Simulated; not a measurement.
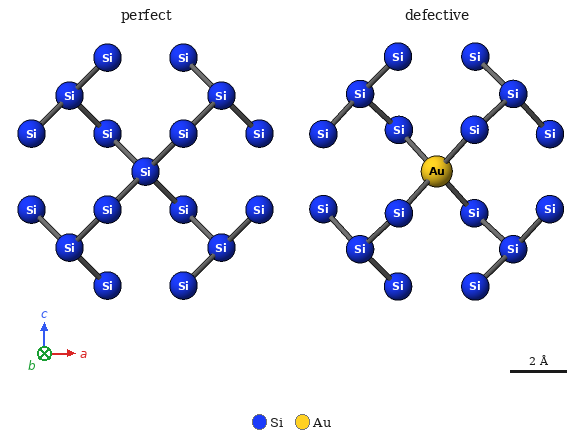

Left: perfect Si. Right: the same region with one point defect, after relaxing the atoms in a supercell of 32 sites. The picture is a ball-and-stick view of the atoms within 5.4 Å of one point, in a slice 5.0 Å thick across the line of sight, seen along the b axis.

Theory: DFT PBEsol, scalar-relativistic, plane waves, PAW. Settings: plane-wave cutoff 420 eV; k-point mesh 3 × 3 × 3; occupations gaussian; smearing width 0.02 eV; no spin polarisation. The cell is small and the k-mesh coarse, so the numbers are rough. A uniform background neutralises the charged cell. The axes drawn are those of the host's conventional cell.

Q: What kind of defect was made?

A: A silicon atom is replaced by gold.

The charge state of the cell is +1.

Q: What does the relaxation do around it?

A: In the host the Si atom has 4 Si at 2.35 Å; the Au atom ends with 4 Si at 2.42 Å. Of the host's atoms, a silicon atom moves furthest from its site, by 0.14 Å.

Wall-clock times with 32 atoms in the input, where recorded: PBEsol single point, 48 s; PBEsol relaxation, 3.1 min. They ran on 4 threads of Intel Xeon at 2.1 GHz (Emerald Rapids). This isn't a like-for-like benchmark. The machines were shared, so the times are rough. The program was a development build.
